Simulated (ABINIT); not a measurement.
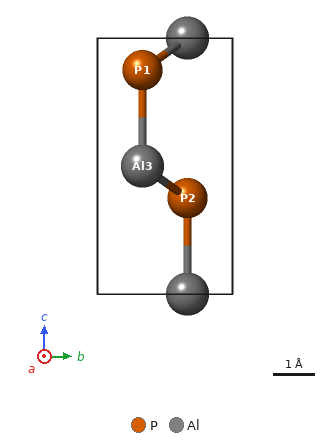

Fig. 1: The structure as given in the input (ball-and-stick view of the cell of the calculation, along the a axis; atoms are numbered from 1 in the order of the input). An atom can appear more than once, as a periodic image. Near neighbours in the periodic cell (some may lie outside the picture): P has 4 Al at 2.37 to 2.38 Å; Al has 4 P at 2.37 to 2.38 Å.

**AlP: single-point calculation**

System: AlP (4 atoms in the cell).
Method: Kohn-Sham DFT of a periodic cell, PBE, JTH PAW PBE v2.0, no spin polarisation (ABINIT 10.8.3).

The structure derives from a Materials Project entry.

## The program's output
```
.Version 10.8.3 of ABINIT
 Symmetries : space group P6_3 m c (#186); Bravais hP (primitive hexag.)
================================================================================
 Values of the parameters that define the memory need of the present run
     intxc =       0    ionmov =       0      iscf =      17    lmnmax =       8
     lnmax =       4     mgfft =      50  mpssoang =       2    mqgrid =    3412
     natom =       4  nloc_mem =       2    nspden =       1   nspinor =       1
    nsppol =       1      nsym =      12    n1xccc =       1    ntypat =       2
    occopt =       3   xclevel =       2
       mpw =        2394          nfft =       45000          nkpt =          30
 PAW method is used; the additional fine FFT grid is defined by:
   mgfftf=        72    nfftf =    145800
================================================================================
================================================================================

--------------------------------------------------------------------------------
------------- Echo of variables that govern the present computation ------------
--------------------------------------------------------------------------------
 -outvars: echo values of preprocessed input variables --------
            acell      1.0000000000E+00  1.0000000000E+00  1.0000000000E+00 Bohr
              amu      3.09737620E+01  2.69815390E+01
             ecut      2.00000000E+01 Hartree
           enunit           1
              ixc          11
         kptrlatt        8    0    0      0    8    0      0    0    4
          kptrlen      4.79343632E+01
            natom           4
            nband          12
            ngfft          30      30      50
          ngfftdg          45      45      72
             nkpt          30
            nstep         100
             nsym          12
           ntypat           2
           occopt           3
        pawecutdg      4.00000000E+01 Hartree
         pawxcdev           0
           prtden           0
        prtebands           0
           prteig           0
            prtwf           0
            rprim      7.3009243582E+00  0.0000000000E+00  0.0000000000E+00
                      -3.6504621792E+00  6.3227859654E+00  0.0000000000E+00
                       0.0000000000E+00  0.0000000000E+00  1.1983590788E+01
          spgroup         186
           tolvrs      1.00000000E-09
           tsmear      1.83747000E-03 Hartree
            typat      1  1  2  2
           useylm           1
           xangst      1.9317413931E+00  1.1152914133E+00  5.5483251929E+00
                      -3.5278126178E-11  2.2305828267E+00  2.3776036201E+00
                       1.9317413931E+00  1.1152914133E+00  3.1711591324E+00
                      -3.5278126178E-11  2.2305828267E+00  4.3755957705E-04
            xcart      3.6504621791E+00  2.1075953218E+00  1.0484815072E+01
                      -6.6665996711E-11  4.2151906436E+00  4.4930196779E+00
                       3.6504621791E+00  2.1075953218E+00  5.9926222620E+00
                      -6.6665996711E-11  4.2151906436E+00  8.2686776440E-04
             xred      6.6666666667E-01  3.3333333333E-01  8.7493100000E-01
                       3.3333333333E-01  6.6666666667E-01  3.7493100000E-01
                       6.6666666667E-01  3.3333333333E-01  5.0006900000E-01
                       3.3333333333E-01  6.6666666667E-01  6.9000000000E-05
            znucl       15.00000   13.00000

================================================================================

 chkinp: Checking input parameters for consistency.

================================================================================
== DATASET  1 ==================================================================

--- !DatasetInfo
iteration_state: {dtset: 1, }
dimensions: {natom: 4, nkpt: 30, mband: 12, nsppol: 1, nspinor: 1, nspden: 1, mpw: 2394, }
cutoff_energies: {ecut:  20.0, pawecutdg:  40.0, }
electrons: {nelect:   1.60000000E+01, charge:   0.00000000E+00, occopt:   3.00000000E+00, tsmear:   1.83747000E-03, }
meta: {optdriver: 0, ionmov: 0, optcell: 0, iscf: 17, paral_kgb: 0, }
...

 Exchange-correlation functional for the present dataset will be:
  GGA: Perdew-Burke-Ernzerhof functional - ixc=11
  J.P.Perdew, K.Burke, M.Ernzerhof, PRL 77, 3865 (1996)

 Real(R)+Recip(G) space primitive vectors, cartesian coordinates (Bohr,Bohr^-1):
 R(1)=  7.3009244  0.0000000  0.0000000  G(1)=  0.1369690  0.0790791  0.0000000
 R(2)= -3.6504622  6.3227860  0.0000000  G(2)=  0.0000000  0.1581581  0.0000000
 R(3)=  0.0000000  0.0000000 11.9835908  G(3)=  0.0000000  0.0000000  0.0834474
 Unit cell volume ucvol=  5.5318870E+02 bohr^3
 Angles (23,13,12)=  9.00000000E+01  9.00000000E+01  1.20000000E+02 degrees

 Coarse grid specifications (used for wave-functions):

 getcut: wavevector=  0.0000  0.0000  0.0000  ngfft=  30  30  50
         ecut(hartree)=     20.000   => boxcut(ratio)=   2.04261

 Fine grid specifications (used for densities):

 getcut: wavevector=  0.0000  0.0000  0.0000  ngfft=  45  45  72
         ecut(hartree)=     40.000   => boxcut(ratio)=   2.11033

--- Pseudopotential description ------------------------------------------------
- pspini: atom type   1  psp file is ./P.GGA_PBE-JTH.xml
 Pseudopotential format is: paw10
 basis_size (lnmax)=  4 (lmn_size=  8), orbitals=   0   0   1   1
 Spheres core radius: rc_sph= 1.60765221
 Shapefunction is SIN type: shapef(r)=[sin(pi*r/rshp)/(pi*r/rshp)]**2
 Radius for shape functions =  1.60765221
 Compensation charge density is not taken into account in XC energy/potential

- pspini: atom type   2  psp file is ./Al.GGA_PBE-JTH.xml
 Pseudopotential format is: paw10
 basis_size (lnmax)=  4 (lmn_size=  8), orbitals=   0   0   1   1
 Spheres core radius: rc_sph= 1.90363307
 Shapefunction is SIN type: shapef(r)=[sin(pi*r/rshp)/(pi*r/rshp)]**2
 Radius for shape functions =  1.60786206
 Compensation charge density is not taken into account in XC energy/potential

  -1.02653268E+02                                ecore*ucvol(ha*bohr**3)
--------------------------------------------------------------------------------

================================================================================

--- !BeginCycle
iteration_state: {dtset: 1, }
solver: {iscf: 17, nstep: 100, nline: 4, wfoptalg: 10, }
tolerances: {tolvrs: 1.00E-09, }
...

     iter   Etot(hartree)      deltaE(h)  residm     nres2
 ETOT  1  -17.639036541554    -1.764E+01 1.636E-02 7.111E+00
 ETOT  2  -17.635357015965     3.680E-03 5.076E-03 9.777E-01
 ETOT  3  -17.634289226163     1.068E-03 1.480E-03 5.316E-02
 ETOT  4  -17.634494525373    -2.053E-04 5.639E-04 5.092E-03
 ETOT  5  -17.634580189202    -8.566E-05 4.285E-04 1.524E-04
 ETOT  6  -17.634582528345    -2.339E-06 5.382E-05 2.469E-05
 ETOT  7  -17.634583366381    -8.380E-07 4.480E-05 8.232E-07
 ETOT  8  -17.634583387173    -2.079E-08 1.996E-05 6.064E-08
 ETOT  9  -17.634583387984    -8.106E-10 1.425E-05 5.769E-09
 ETOT 10  -17.634583388013    -2.933E-11 7.054E-06 4.129E-10

 At SCF step   10       nres2   =  4.13E-10 < tolvrs=  1.00E-09 =>converged.

 Cartesian components of stress tensor (hartree/bohr^3)
  sigma(1 1)= -5.44190177E-05  sigma(3 2)=  0.00000000E+00
  sigma(2 2)= -5.44190177E-05  sigma(3 1)=  0.00000000E+00
  sigma(3 3)= -5.45707198E-05  sigma(2 1)= -6.16608205E-15

--- !ResultsGS
iteration_state: {dtset: 1, }
comment   : Summary of ground state results
lattice_vectors:
- [  7.3009244,   0.0000000,   0.0000000, ]
- [ -3.6504622,   6.3227860,   0.0000000, ]
- [  0.0000000,   0.0000000,  11.9835908, ]
lattice_lengths: [   7.30092,    7.30092,   11.98359, ]
lattice_angles: [ 90.000,  90.000, 120.000, ] # degrees, (23, 13, 12)
lattice_volume:   5.5318870E+02
convergence: {deltae: -2.933E-11, res2:  4.129E-10, residm:  7.054E-06, diffor: null, }
etotal    :  -1.76345834E+01
entropy   :   0.00000000E+00
fermie    :   2.33511511E-01
cartesian_stress_tensor: # hartree/bohr^3
- [ -5.44190177E-05,  -6.16608205E-15,   0.00000000E+00, ]
- [ -6.16608205E-15,  -5.44190177E-05,   0.00000000E+00, ]
- [  0.00000000E+00,   0.00000000E+00,  -5.45707198E-05, ]
pressure_GPa:   1.6026E+00
xred      :
- [  6.6667E-01,   3.3333E-01,   8.7493E-01,  P]
- [  3.3333E-01,   6.6667E-01,   3.7493E-01,  P]
- [  6.6667E-01,   3.3333E-01,   5.0007E-01, Al]
- [  3.3333E-01,   6.6667E-01,   6.9000E-05, Al]
cartesian_forces: # hartree/bohr
- [ -1.38303304E-29,   5.05713181E-29,  -3.19776766E-05, ]
- [ -5.07112114E-29,  -1.33082416E-29,  -3.19776766E-05, ]
- [ -1.38303304E-29,  -1.19774174E-28,   3.19776766E-05, ]
- [  7.83718721E-29,   8.25110979E-29,   3.19776766E-05, ]
force_length_stats: {min:   3.19776766E-05, max:   3.19776766E-05, mean:   3.19776766E-05, }
...

 Integrated electronic density in atomic spheres:
 ------------------------------------------------
 Atom  Sphere_radius  Integrated_density
    1        1.60765          1.60195663
    2        1.60765          1.60195663
    3        1.90363          0.76581499
    4        1.90363          0.76581499

================================================================================

 ----iterations are completed or convergence reached----

 Mean square residual over all n,k,spin=   31.198E-09; max=  70.537E-07
 reduced coordinates (array xred) for    4 atoms
       0.666666666667      0.333333333333      0.874931000000
       0.333333333333      0.666666666667      0.374931000000
       0.666666666667      0.333333333333      0.500069000000
       0.333333333333      0.666666666667      0.000069000000
 rms dE/dt=  2.2126E-04; max dE/dt=  3.8776E-04; dE/dt below (all hartree)
    1       0.000000000000     -0.000000000000      0.000387761479
    2       0.000000000000     -0.000000000000      0.000387761479
    3       0.000000000000      0.000000000000     -0.000378653302
    4      -0.000000000000     -0.000000000000     -0.000378653302

 cartesian coordinates (angstrom) at end:
    1      1.93174139311487     1.11529141334571     5.54832519291595
    2     -0.00000000003528     2.23058282669142     2.37760362006280
    3      1.93174139311487     1.11529141334571     3.17115913243020
    4     -0.00000000003528     2.23058282669142     0.00043755957705

 cartesian forces (hartree/bohr) at end:
    1     -0.00000000000000     0.00000000000000    -0.00003197767659
    2     -0.00000000000000    -0.00000000000000    -0.00003197767659
    3     -0.00000000000000    -0.00000000000000     0.00003197767659
    4      0.00000000000000     0.00000000000000     0.00003197767659
 frms,max,avg= 1.8462320E-05 3.1977677E-05   0.000E+00  0.000E+00 -3.800E-07 h/b

 cartesian forces (eV/Angstrom) at end:
    1     -0.00000000000000     0.00000000000000    -0.00164435824462
    2     -0.00000000000000    -0.00000000000000    -0.00164435824462
    3     -0.00000000000000    -0.00000000000000     0.00164435824462
    4      0.00000000000000     0.00000000000000     0.00164435824462
 frms,max,avg= 9.4937068E-04 1.6443582E-03   0.000E+00  0.000E+00 -1.954E-05 e/A
 length scales=  1.000000000000  1.000000000000  1.000000000000 bohr
              =  0.529177210544  0.529177210544  0.529177210544 angstroms
 Fermi (or HOMO) energy (eV) =   6.35417   Average Vxc (eV)=  -9.06717
 Eigenvalues (   eV  ) for nkpt=  30  k points:
 kpt#   1, nband= 12, wtk=  0.00391, kpt=  0.0000  0.0000  0.0000 (reduced coord)
  -6.19390   -4.52831   -0.22608    4.45894    4.45894    5.27425    5.38744    5.38744
   7.79455    8.64661    9.62681    9.62683
 prteigrs : prtvol=0 or 1, do not print more k-points.

--- !EnergyTerms
iteration_state     : {dtset: 1, }
comment             : Components of total free energy in Hartree
kinetic             :  6.73868315210364E+00
hartree             :  1.87473569043382E+00
xc                  : -6.66586680664375E+00
Ewald energy        : -1.73758656518414E+01
psp_core            : -1.85566459468319E-01
local_psp           : -7.05307471794434E+00
PAW spherical_terms :  5.03236311764002E+00
internal            : -1.76345916757203E+01
'-kT*entropy'       : -6.69824527488189E-12
total_energy        : -1.76345916757270E+01
total_energy_eV     : -4.79861685378369E+02
...

--- !EnergyTermsDC
iteration_state     : {dtset: 1, }
comment             : '"Double-counting" decomposition of free energy'
band_energy         :  5.04145067400673E-01
Ewald energy        : -1.73758656518414E+01
psp_core            : -1.85566459468319E-01
xc_dc               : -1.50382102139292E+00
PAW spherical_terms :  9.26524677295427E-01
internal            : -1.76345833880065E+01
'-kT*entropy'       : -6.69824527488189E-12
total_energy_dc     : -1.76345833880132E+01
total_energy_dc_eV  : -4.79861459858188E+02
...

--- !EnergyTermsWithPAWCore
iteration_state     : {dtset: 1, }
comment             : 'Components of total free energy, including PAW core contributions'
Total energy        : -1.16993412303768E+03
Total energy DC     : -1.16993411474996E+03
Total energy (eV)   : -3.18355293043312E+04
Total energy DC (eV): -3.18355290788111E+04
...

 Cartesian components of stress tensor (hartree/bohr^3)
  sigma(1 1)= -5.44190177E-05  sigma(3 2)=  0.00000000E+00
  sigma(2 2)= -5.44190177E-05  sigma(3 1)=  0.00000000E+00
  sigma(3 3)= -5.45707198E-05  sigma(2 1)= -6.16608205E-15

-Cartesian components of stress tensor (GPa)         [Pressure=  1.6026E+00 GPa]
- sigma(1 1)= -1.60106278E+00  sigma(3 2)=  0.00000000E+00
- sigma(2 2)= -1.60106278E+00  sigma(3 1)=  0.00000000E+00
- sigma(3 3)= -1.60552601E+00  sigma(2 1)= -1.81412397E-10

== END DATASET(S) ==============================================================
================================================================================

 -outvars: echo values of variables after computation  --------
            acell      1.0000000000E+00  1.0000000000E+00  1.0000000000E+00 Bohr
           etotal     -1.7634583388E+01
            fcart     -1.3830330368E-29  5.0571318086E-29 -3.1977676593E-05
                      -5.0711211351E-29 -1.3308241603E-29 -3.1977676593E-05
                      -1.3830330368E-29 -1.1977417442E-28  3.1977676593E-05
                       7.8371872087E-29  8.2511097932E-29  3.1977676593E-05
            rprim      7.3009243582E+00  0.0000000000E+00  0.0000000000E+00
                      -3.6504621792E+00  6.3227859654E+00  0.0000000000E+00
                       0.0000000000E+00  0.0000000000E+00  1.1983590788E+01
           strten     -5.4419017708E-05 -5.4419017697E-05 -5.4570719815E-05
                       0.0000000000E+00  0.0000000000E+00 -6.1660820472E-15
           xangst      1.9317413931E+00  1.1152914133E+00  5.5483251929E+00
                      -3.5278126178E-11  2.2305828267E+00  2.3776036201E+00
                       1.9317413931E+00  1.1152914133E+00  3.1711591324E+00
                      -3.5278126178E-11  2.2305828267E+00  4.3755957705E-04
             xred      6.6666666667E-01  3.3333333333E-01  8.7493100000E-01
                       3.3333333333E-01  6.6666666667E-01  3.7493100000E-01
                       6.6666666667E-01  3.3333333333E-01  5.0006900000E-01
                       3.3333333333E-01  6.6666666667E-01  6.9000000000E-05
 Calculation completed.
```

The run was set up as follows.

## The input
```
# Pseudopotentials
pp_dirpath "./"
pseudos "P.GGA_PBE-JTH.xml, Al.GGA_PBE-JTH.xml"

# Structure
acell 3*1.0
rprim
     7.3009243582     0.0000000000     0.0000000000
    -3.6504621792     6.3227859654     0.0000000000
     0.0000000000     0.0000000000    11.9835907884
ntypat 2
znucl 15 13
natom 4
typat 1 1 2 2
xred
     0.6666666667     0.3333333333     0.8749310000
     0.3333333333     0.6666666667     0.3749310000
     0.6666666667     0.3333333333     0.5000690000
     0.3333333333     0.6666666667     0.0000690000

# Plane-wave basis
ecut 20.0
pawecutdg 40.0
pawxcdev 0

# k points
kptopt 1
ngkpt 8 8 4
nshiftk 1
shiftk 0.0 0.0 0.0

# Exchange and correlation
ixc 11

# Bands and occupations
nband 12
occopt 3
tsmear 0.00183747

# SCF cycle
nstep 100
tolvrs 1.0e-9

# Output
iomode 3
prtwf 0
prtden 0
prteig 0
prtebands 0
enunit 1
```

Launched with:
```bash
abinit run.abi > log 2>&1
```

## Key numbers

| quantity | value |
| --- | --- |
| outcome | converged |
| space group (tolerance 0.01 Å) | P6₃mc (186) |
| electrons treated | 16 |
| free energy | −479.8615 eV |
| Fermi energy | 6.354 eV |
| gap on the k-point mesh | 1.94 eV |
| pressure | 1.60 GPa |
| largest force (length of the vector) | 0.002 eV/Å |
| hardware | 1 thread of Intel Xeon @ 2.50GHz (Skylake/Cascade Lake), 32 GiB of memory available, shared host |
| wall time | 32 s |
| peak memory | 0.13 GiB |
